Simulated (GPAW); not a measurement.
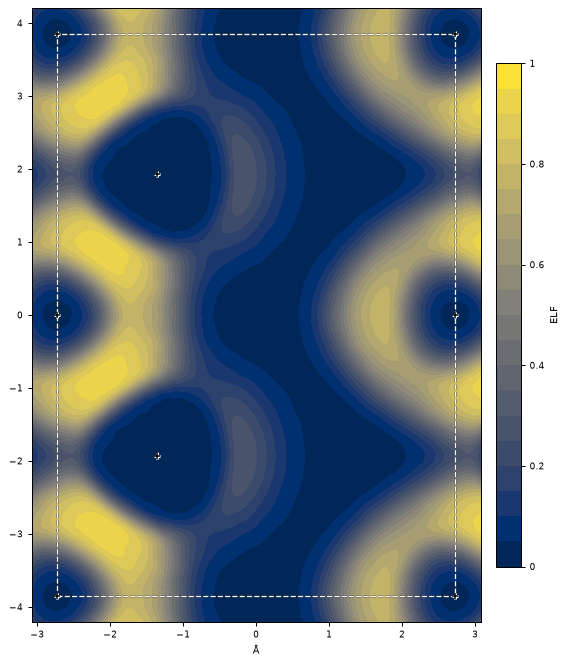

The ELF on a plane through atoms (crosses mark nuclei in the plane).

Computed with GPAW, Kohn-Sham DFT of a periodic cell, AM05, PAW data sets made by gpaw-setup for the functional.

Candidates:
A. ZnS, a = 5.40 Å, b = 5.40 Å, c = 5.40 Å, α = 90.00°, β = 90.00°, γ = 90.00°. Space group F-43m.
B. AlP, a = 5.45 Å, b = 5.45 Å, c = 5.45 Å, α = 90.00°, β = 90.00°, γ = 90.00°. Space group F-43m.

Question: Which candidate gave the map?

Answer: Candidate B: AlP on the (011) plane of the conventional cell, which holds P and Al. Al–P (2.36 Å): the ELF peaks at about 0.95 between the atoms (a covalent bond).

Of two timed runs behind this (inputs of 2 atoms), the shorter took 6.2 s of wall time and the longer 8.2 s, on one thread of AMD EPYC 7B13 (Zen 3). The hosts were shared with other jobs, which can slow a run.
